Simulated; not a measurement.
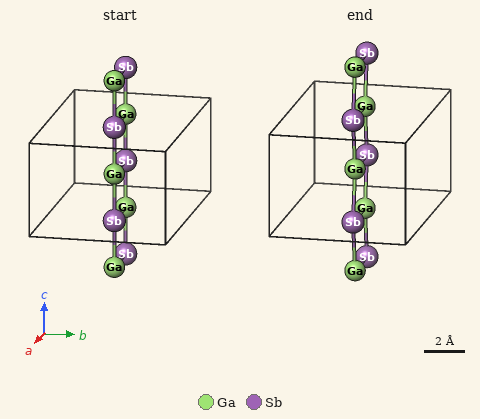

The structure of a wire of composition GaSb before (left) and after (right) a relaxation, at one scale.

A ball-and-stick model of the cell of the calculation, with the vacuum cut short, seen slightly off an axis.

Case: ladder chain of atoms.

Theory: DFT PBE, scalar-relativistic, plane waves, PAW. (plane-wave cutoff 420 eV; k-point mesh 1 × 1 × 13; occupations gaussian; smearing width 0.05 eV; collinear spin; cell relaxed at fixed a, b, alpha, beta, gamma; force threshold 0.01 eV/Å; at most 45 steps)

### Describe what moved and what it gained.

The largest moves relative to the structure's centre, 0.28 Å, are those of Sb atoms. By element the largest moves are Sb 0.28 Å, Ga 0.16 Å. Along the periodic axis the drawn cell goes c 4.843 → 5.286 Å (+9.1 %). Near-neighbour distances that change, for instance: Ga–Sb 2.422 → 2.680 Å, Ga–Sb 2.543 → 2.661 Å. Bond angles that change, for instance: Sb–Ga–Sb 180.0° → 160.8°, Ga–Sb–Ga 180.0° → 160.8°, Sb–Ga–Sb 90.0° → 99.6°. The energy falls by 1.096 eV per cell of the calculation in 6 accepted moves (7 points after the start). The largest force component goes from 1.4 to 0.00044 eV/Å. The SCF was repeated once at an unchanged geometry on a basis and grid sized afresh for the cell, which shifted the energy by 2.3 meV per cell of the calculation at most.

Limits of the set-up: the k-point mesh may be coarse for a cell with partly filled bands.

Time and hardware: a run of the PBE cell relaxation behind this (4 atoms in its input) took 58 s of wall time on 2 threads of AMD EPYC 9R45 (Zen 5). The command was `dft run input.yaml --threads 2 --pin off --max-ram 5120MiB --backend cpu --events-out ev --progress --plain --runs-dir out`. The host was shared, so the time is rough. The program was a development build.
